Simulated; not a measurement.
The coordinates of a crystal:

```
Mo
1.0
     4.03000    0.00000    0.00000
     0.00000    4.03000    0.00000
     0.00000    0.00000    4.03000
Mo
4
Direct
  0.00000 0.00000 0.00000
  0.00000 0.50000 0.50000
  0.50000 0.00000 0.50000
  0.50000 0.50000 0.00000
```

Describe what this structure looks like.

The element is molybdenum. The structure has Fm-3m (No. 225) symmetry and a face-centred cubic lattice. In terms of structure types, this is face-centred cubic (Cu type). The cell holds four atoms. Each Mo atom is coordinated by twelve Mo in a cuboctahedral arrangement at 2.85 Å. The bonds build a three-dimensional framework.

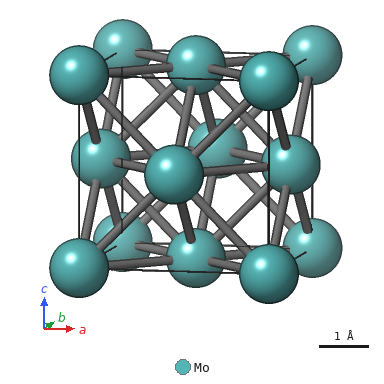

Ball-and-stick representation of a periodic structure, projected slightly off an axis. One conventional unit cell is outlined, and atoms on its boundary appear in each equivalent place.

The structure comes from a structure based on an entry of the Crystallography Open Database. Earlier steps of the study may have refined or changed the cell and positions. A calculation with the program used it as input.

At this level of theory the cell isn't at rest (stretched, at -12 GPa), so its distances can differ from those at equilibrium, the more so the softer the solid.

Timing: a run of the PBEsol single point behind this took 0.59 s of wall time on one thread (processor not recorded). The program was a development build.
